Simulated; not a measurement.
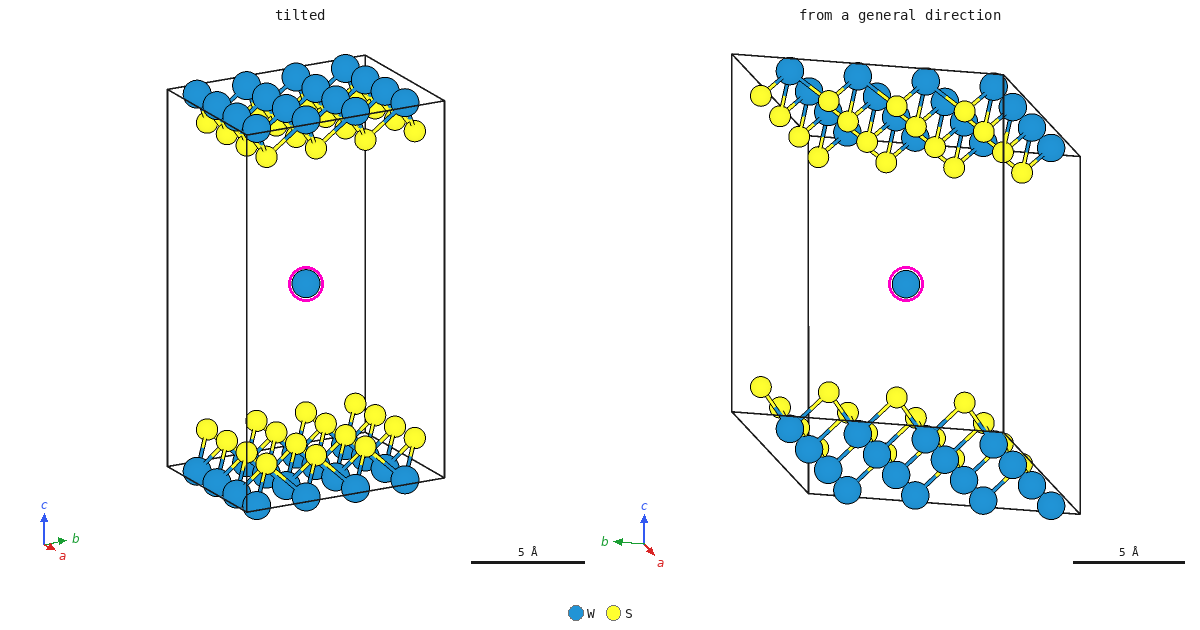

Structure drawing (ball-and-stick), viewed slightly off an axis and from a general direction. One supercell is framed, with atoms on its boundary repeated. The host is WS2, in a cell of 48 sites, and the cell carries a charge of +2. A ring marks the defect's site.

Name the defect and give its surroundings.

Answer. An interstitial tungsten atom. It has no bonds drawn to it. Some metal-metal contacts may not be counted.

The atoms were relaxed in the host's cell with DFT PBE+D3(BJ), scalar-relativistic, plane waves, PAW.

Run time: a run of the PBE+D3(BJ) relaxation behind this took 5.4 min (wall time) on 4 threads of Arm Neoverse V2. Shared machine; development build.
